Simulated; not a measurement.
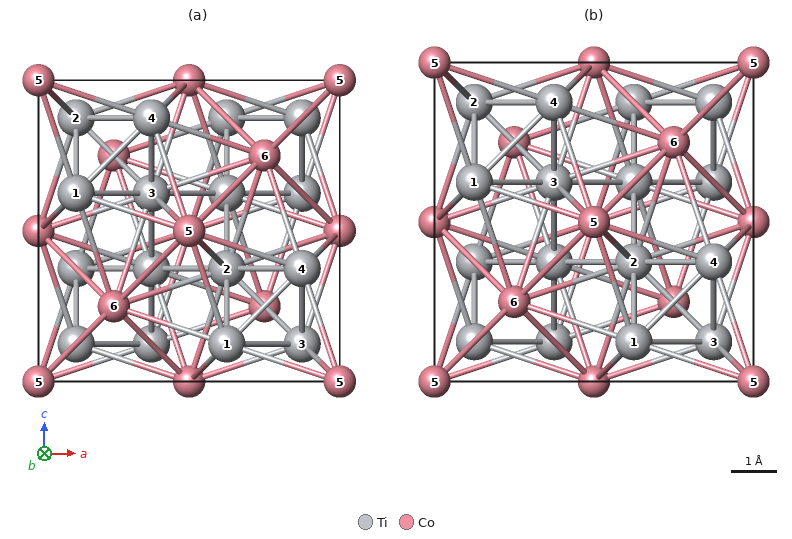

The structure of solid Ti₂Co (set up in Fd-3m) (coarse preliminary run) before (left) and after (right) a relaxation, at one scale.

A ball-and-stick model of the conventional cell (4 times the calculation's cell), seen along the b axis. Lengths and directions refer to the drawn axes.

All numbers below come from DFT r2SCAN, scalar-relativistic, plane waves, PAW. (plane-wave cutoff 500 eV; k-point mesh 6 × 6 × 6; occupations gaussian; smearing width 0.1 eV; collinear spin; cell and atoms relaxed; force threshold 0.05 eV/Å; at most 80 steps)

> Describe what moved and what it gained.

The energy falls by 0.968 eV per cell of the calculation in 3 accepted moves (4 points after the start). All forces vanish by symmetry, so only the cell relaxes. Pressure: 24.61 GPa at the start and 0.17 GPa at the end. The SCF was repeated once at an unchanged geometry on a basis and grid sized afresh for the cell, which shifted the energy by 13.9 meV per cell of the calculation at most. No atom moves by more than 0.005 Å relative to the cell. The volume changes by +18.6 %, with a = b = c 6.730 → 7.125 Å (+5.9 %). Some distances before and after: Co5–Co6 2.914 → 3.085 Å, Ti1–Co5 2.790 → 2.954 Å, Ti1–Ti2 2.379 → 2.519 Å. The space group stays Fd-3m (No. 227).

A run of the r2SCAN cell relaxation behind this (6 atoms in its input) needed 3.1 min of wall time on one thread of Arm Neoverse V1. Launch command: `dft run input.yaml --threads 1 --pin off --max-ram 2560MiB --backend cpu --events-out ev --progress --plain --runs-dir out`. The host was shared, and the program was a development build.
